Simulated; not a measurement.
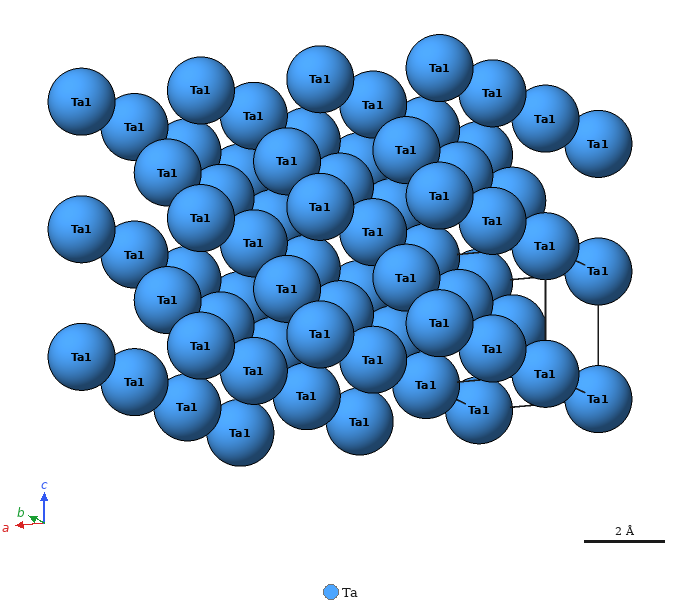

Figure 1. The structure as given in the input (spheres-only view of the cell 2 times as large as that of the calculation, set on its symmetry axes, repeated 3 × 3 × 2, seen at an oblique angle; atoms are numbered from 1 in the order of the input). An atom can appear more than once, as a periodic image.

# What a change does: single-point calculation on Ta

System: Ta (Im-3m, 1 atom in the cell).
Method of the first run: DFT PBEsol, scalar-relativistic, plane waves, PAW, no spin polarisation.

The structure derives from an entry of the Crystallography Open Database. Text and figures count atoms from 1; the logs count them from 0 in places.

The input, the first run:
```yaml
crystal:
  lattice:
    - [-1.65128, 1.65128, 1.65128]
    - [1.65128, -1.65128, 1.65128]
    - [1.65128, 1.65128, -1.65128]
  atoms:
    - { symbol: Ta, position: [0.0, 0.0, 0.0] }
basis:
  ecutwfc: 420
kpoints:
  mp_grid: { grid: [8, 8, 8] }
hamiltonian:
  xc: pbesol
scf:
  occupations: { method: gaussian, width: 0.1 }
output:
  forces: true
  stress: true
  eigenvalues: true
```

Command:
```bash
dft run input.yaml --threads 2 --pin off --max-ram 5120MiB --backend cpu --events-out ev --progress --plain --runs-dir out
```

Hardware: 2 threads of AMD EPYC (Zen 5), 32 GiB of memory available, shared host.

Output, shortened to warnings, some set-up lines, iterations and results (the first run):
```
Basis set: ecut = 420 eV, 369 PW (Γ), exchange–correlation on 40×40×40 points (8 copies of the dense FFT grid, shifted against one another)
Symmetry: 48 space group operations
k-points: 29 of 512
Initial density: superposition of atomic densities (neutral atoms: chi_scale 0, normalization atom), corrected by the library's trained network
[...]
SCF iter   1: F=—  HF=-9806.522884 eV  |F-HF|=—  |Δ(HF+E_count)|=         —  Δρ=3.40e-3  dr2=1.01e-3  ethr=1.77e-3  ⟨swp⟩=5.1  Hψ=1790  notcnv=0
SCF iter   2: F=—  HF=-9806.522412 eV  |F-HF|=—  |Δ(HF+E_count)|=   4.72e-4  Δρ=1.43e-3  dr2=1.38e-4  ethr=7.75e-6  ⟨swp⟩=2.1  Hψ=643  notcnv=0
SCF iter   3: F=—  HF=-9806.522425 eV  |F-HF|=—  |Δ(HF+E_count)|=   1.26e-5  Δρ=2.34e-4  dr2=3.03e-6  ethr=1.06e-6  ⟨swp⟩=1.2  Hψ=322  notcnv=0
SCF iter   4: F=—  HF=-9806.522426 eV  |F-HF|=—  |Δ(HF+E_count)|=   1.54e-6  Δρ=2.16e-5  dr2=6.78e-8  ethr=2.33e-8  ⟨swp⟩=2.4  Hψ=433  notcnv=0
SCF iter   5: F=-9806.522426 eV  HF=-9806.522426 eV  |F-HF|=1.20e-10  |Δ(HF+E_count)|=   3.77e-8  Δρ=3.97e-6  dr2=1.14e-9  ethr=5.21e-10  ⟨swp⟩=2.1  Hψ=489  notcnv=0
SCF iter   6: F=-9806.522426 eV  HF=-9806.522426 eV  |F-HF|=1.33e-10  |Δ(HF+E_count)|=  2.38e-10  Δρ=9.99e-7  dr2=1.58e-10  ethr=8.79e-12  ⟨swp⟩=2.1  Hψ=1064  notcnv=0
SCF 1 converged in 6 iterations: F = -9806.522426 eV  dr2 = 1.58e-10
SCF converged after 6 iterations
Free energy (F): -9806.522426 eV
Harris-Foulkes:  -9806.522426 eV  (|F-HF|=1.33e-10)
Internal energy: -9806.518764 eV  (E = F + TS)
E sigma→0 (E₀):  -9806.520595 eV
Entropy (-TS):   -0.003662 eV (-3.662 meV/atom)
Fermi energy:    18.485286 eV
--- Per-component energies (eV) ---
  E_band       = -105.011930
  E_kinetic    = 365.940805
  E_local      = -550.520325  (includes V_loc(G=0)·N_el)
  E_nonlocal   = 17.737531
  E_hartree    = 190.361248
  E_xc         = -216.860051
  E_vxc        = -203.660682  (∫ρ·V_xc dr)
  E_paw        = -8272.580330  (= ΣΔE_a)
  E_vpaw       = -115.232235  (= ΣTr[D̂ρ^β])
  E_aug_tail   = 0.000155  (compensation charges beyond the density's cutoff)
  E_ewald      = -1340.811443
  E_core_change = 0.213646  (= ΣΔE_core)
  E_smearing   = -0.003662  (= −TS)
  E_closure    = 0.000000  (closes the sum)
  Σ components = -9806.522426   (vs F -9806.522426, Δ=0.00e0)
--- Forces (eV/Å), atoms counted from 1 ---
  atom   1  Ta     0.00000000     0.00000000     0.00000000
  max |Σ_I F_I| component: 2.47e-32 eV/Å
--- Stress (GPa, compression-positive) ---
       -5.870292      -0.000000       0.000000
       -0.000000      -5.870292      -0.000000
       -0.000000       0.000000      -5.870292
  P = ⅓ Tr σ = -5.8703 GPa (-58.703 kbar)
```

The input of the second run differs as follows (lines with − go, lines with + come):
```diff
-    - [-1.65128, 1.65128, 1.65128]
-    - [1.65128, -1.65128, 1.65128]
-    - [1.65128, 1.65128, -1.65128]
+    - [-1.6402597623, 1.6402597623, 1.6402597623]
+    - [1.6402597623, -1.6402597623, 1.6402597623]
+    - [1.6402597623, 1.6402597623, -1.6402597623]
-  mp_grid: { grid: [8, 8, 8] }
+  mp_grid: { grid: [18, 18, 18] }
+  mixing: { algorithm: broyden, beta: 0.2 }
```

Predict how the results change.

With the same functional and potentials, the second run lies 19.0 meV per atom higher (other lines of the input change too). The pressure goes from −5.87 to −0.02 GPa. The volume per atom goes from 18.01 to 17.65 Å³. The number of SCF iterations is the same. The irreducible k-points go from 29 to 195.

Output, shortened to warnings, some set-up lines, iterations and results (the second run):
```
Basis set: ecut = 420 eV, 369 PW (Γ), exchange–correlation on 40×40×40 points (8 copies of the dense FFT grid, shifted against one another)
Symmetry: 48 space group operations
k-points: 195 of 5832
Initial density: superposition of atomic densities (neutral atoms: chi_scale 0, normalization atom), corrected by the library's trained network
[...]
SCF iter   1: F=—  HF=-9806.503579 eV  |F-HF|=—  |Δ(HF+E_count)|=         —  Δρ=2.27e-3  dr2=2.53e-4  ethr=1.77e-3  ⟨swp⟩=5.2  Hψ=12041  notcnv=0
SCF iter   2: F=—  HF=-9806.503301 eV  |F-HF|=—  |Δ(HF+E_count)|=   2.78e-4  Δρ=1.71e-3  dr2=1.36e-4  ethr=1.95e-6  ⟨swp⟩=2.1  Hψ=4633  notcnv=0  κ⁻¹=1.0e0(r=1)
SCF iter   3: F=—  HF=-9806.503371 eV  |F-HF|=—  |Δ(HF+E_count)|=   6.96e-5  Δρ=6.56e-4  dr2=1.87e-5  ethr=1.05e-6  ⟨swp⟩=1.0  Hψ=2085  notcnv=0  κ⁻¹=5.9e-2(r=2)
SCF iter   4: F=—  HF=-9806.503382 eV  |F-HF|=—  |Δ(HF+E_count)|=   1.15e-5  Δρ=1.13e-4  dr2=1.04e-6  ethr=1.44e-7  ⟨swp⟩=1.0  Hψ=2085  notcnv=0  κ⁻¹=5.8e-3(r=3)
SCF iter   5: F=—  HF=-9806.503382 eV  |F-HF|=—  |Δ(HF+E_count)|=   1.51e-7  Δρ=3.67e-5  dr2=1.73e-7  ethr=7.99e-9  ⟨swp⟩=1.9  Hψ=2927  notcnv=0  κ⁻¹=2.5e-5(r=4)
SCF iter   6: F=-9806.503382 eV  HF=-9806.503382 eV  |F-HF|=4.56e-8  |Δ(HF+E_count)|=   3.49e-8  Δρ=1.71e-5  dr2=5.07e-8  ethr=7.69e-10  ⟨swp⟩=5.6  Hψ=9077  notcnv=0
SCF 1 converged in 6 iterations: F = -9806.503382 eV  dr2 = 5.07e-8
SCF converged after 6 iterations
Stability not checked: this state was not tested for a lower state beside it, because the mixer in use, unlike msr1, does not test its closes by its own steps (another_mixer; see scf.mixing.algorithm and scf.lower_state_search)
Free energy (F): -9806.503382 eV
Harris-Foulkes:  -9806.503382 eV  (|F-HF|=4.56e-8)
Internal energy: -9806.497433 eV  (E = F + TS)
E sigma→0 (E₀):  -9806.500408 eV
Entropy (-TS):   -0.005949 eV (-5.949 meV/atom)
Fermi energy:    18.909670 eV
--- Per-component energies (eV) ---
  E_band       = -99.476710
  E_kinetic    = 366.765570
  E_local      = -538.585221  (includes V_loc(G=0)·N_el)
  E_nonlocal   = 17.808262
  E_hartree    = 186.982220
  E_xc         = -217.172619
  E_vxc        = -204.060261  (∫ρ·V_xc dr)
  E_paw        = -8272.689620  (= ΣΔE_a)
  E_vpaw       = -115.363608  (= ΣTr[D̂ρ^β])
  E_aug_tail   = 0.000137  (compensation charges beyond the density's cutoff)
  E_ewald      = -1349.819810
  E_core_change = 0.213646  (= ΣΔE_core)
  E_smearing   = -0.005949  (= −TS)
  E_closure    = 0.000000  (closes the sum)
  Σ components = -9806.503382   (vs F -9806.503382, Δ=0.00e0)
--- Forces (eV/Å), atoms counted from 1 ---
  atom   1  Ta    -0.00000000     0.00000000    -0.00000000
  max |Σ_I F_I| component: 4.52e-32 eV/Å
--- Stress (GPa, compression-positive) ---
       -0.016416       0.000000      -0.000000
        0.000000      -0.016416      -0.000000
        0.000000       0.000000      -0.016416
  P = ⅓ Tr σ = -0.0164 GPa (-0.164 kbar)
```

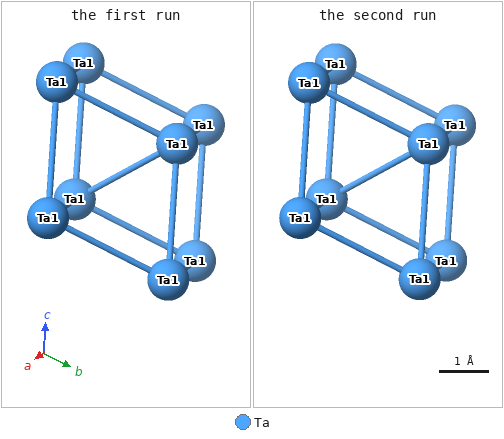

Figure 2. The two input geometries at one scale (ball-and-stick view of the cell of the calculation, seen slightly off an axis). The atoms keep their places relative to the cell (all moves are under 0.005 Å). Cell: a = b = c 2.860 → 2.841 Å (−0.7 %). Volume −2.0 %. Among the contacts that change: Ta1–Ta1 2.860 → 2.841 Å.

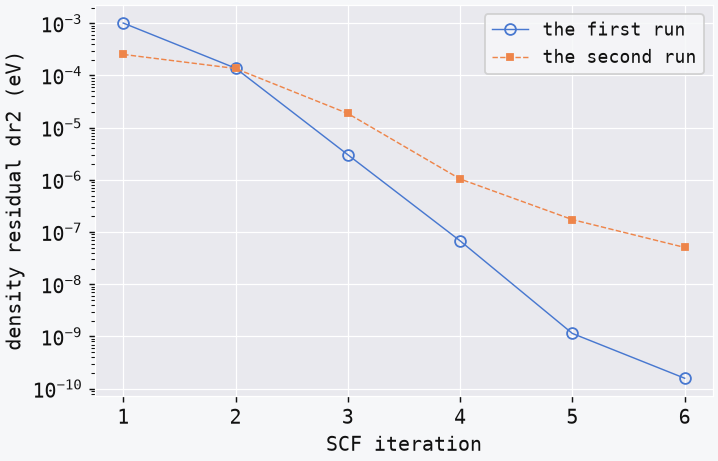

Figure 3. Convergence of the two runs: density residual dr2 against the SCF iteration. The first run takes 6 iterations in all, and the second run takes 6.

The two runs side by side:

| quantity | the first run | the second run |
| --- | --- | --- |
| outcome | converged | converged |
| free energy per atom (eV) | −9806.5224 | −9806.5034 |
| energy per atom, smearing taken to zero (eV) | −9806.5206 | −9806.5004 |
| gap on the mesh (eV) | 0.00 | 0.00 |
| pressure (GPa) | −5.87 | −0.02 |
| volume per atom (Å³) | 18.01 | 17.65 |
| largest force (eV/Å) | 0.000 | 0.000 |
| SCF iterations | 6 | 6 |
| irreducible k-points | 29 | 195 |
| plane waves at Γ | 369 | 369 |

For both runs: Spin–orbit coupling is left out, which matters for Ta. For the first run: The cell is under a tension of 5.9 GPa at this level, so it is not at its volume of zero pressure.
